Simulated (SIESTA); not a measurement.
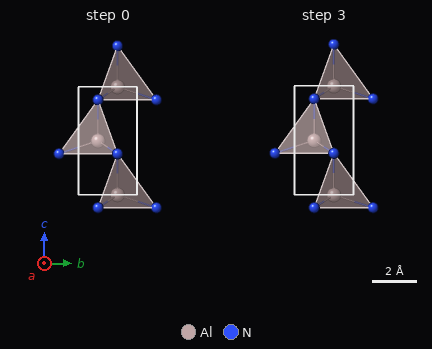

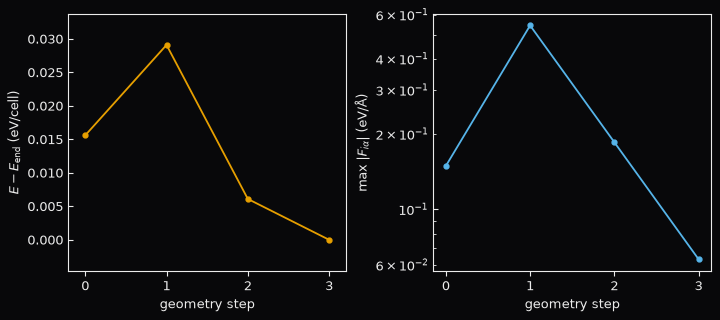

First and last geometry of a relaxation of solid AlN (set up in P6_3mc), with the history of the run. The picture is a polyhedral view of the cell of the calculation, seen along the a axis.

The run lets cell and atoms move.

Computed with Kohn-Sham DFT of a periodic cell, PBE, PseudoDojo 0.4 standard, converted to PSML (SIESTA).

Input file:
```
SystemName                      AlN
SystemLabel                     AlN
NumberOfSpecies                 2
NumberOfAtoms                   4
%block ChemicalSpeciesLabel
  1  13 Al
  2   7 N
%endblock ChemicalSpeciesLabel

LatticeConstant                 1.0 Ang
%block LatticeVectors
     3.1130000000     0.0000000000     0.0000000000
    -1.5565000000     2.6959370820     0.0000000000
     0.0000000000     0.0000000000     4.9810000000
%endblock LatticeVectors
AtomicCoordinatesFormat         Fractional
%block AtomicCoordinatesAndAtomicSpecies
     0.6666666667     0.3333333333     0.5000000000  1  Al
     0.3333333333     0.6666666667     0.0000000000  1  Al
     0.6666666667     0.3333333333     0.8800000000  2  N
     0.3333333333     0.6666666667     0.3800000000  2  N
%endblock AtomicCoordinatesAndAtomicSpecies

%block kgrid.MonkhorstPack
   10   0   0  0.0
    0  10   0  0.0
    0   0   6  0.0
%endblock kgrid.MonkhorstPack
XC.Functional                   GGA
XC.Authors                      PBE
PAO.BasisSize                   TZDP
PAO.EnergyShift                 0.002 Ry
Mesh.Cutoff                     800 Ry
OccupationFunction              FD
ElectronicTemperature           0.05 eV
MaxSCFIterations                120
SCF.MustConverge                false
SCF.Mixer.Method                Pulay
SCF.Mixer.Weight                0.25
SCF.Mixer.History               8
SCF.DM.Tolerance                5.0e-05
SCF.H.Tolerance                 1.0e-03 eV
WriteForces                     true
Charge.Mulliken                 end
Charge.Hirshfeld                end
Charge.Voronoi                  end
SaveRho                         true
SaveElectrostaticPotential      true
MD.TypeOfRun                    CG
MD.Steps                        40
MD.MaxForceTol                  0.04 eV/Ang
MD.MaxDispl                     0.1 Ang
WriteCoorStep                   true
AtomCoorFormatOut               Fractional
MD.VariableCell                 true
MD.MaxStressTol                 0.1 GPa
%block PAO.PolarizationScheme
  Al non-perturbative
  N non-perturbative
%endblock PAO.PolarizationScheme
%block PAO.Basis
  Al 3
  n=3 0 3
    7.312 0.000 0.000
  n=3 1 3
    9.500 0.000 0.000
  n=3 2 2
    9.500 0.000
%endblock PAO.Basis
```

Run as
```bash
siesta AlN.fdf > AlN.out 2>&1
```

What do the curves and the structures tell?

The run was cut off at its time limit before it had confirmed the relaxation, so the last structure need not be the relaxed one. The energy falls by 15.6 meV per cell of the calculation in 3 geometry steps. The largest force component goes from 0.15 to 0.063 eV/Å. The pressure goes from 4.70 to −0.37 GPa. The largest moves relative to the cell, 0.007 Å, are those of Al and N atoms. By element the largest moves are Al 0.007 Å, N 0.007 Å. The volume changes by +2.6 %, with a = b 3.113 → 3.140 Å (+0.9 %), c 4.981 → 5.026 Å (+0.9 %). Near-neighbour distances that change, for instance: Al–N 1.893 → 1.924 Å. The space group stays P6_3mc (No. 186). At step 1 the optimiser overshot: the energy rose above the start, and later steps came back.

Run time: the PBE cell relaxation behind this (4 atoms in its input) was stopped at its time limit after 34 min of wall time on one thread of Arm Neoverse V1. The host was shared with other jobs, which can slow a run.
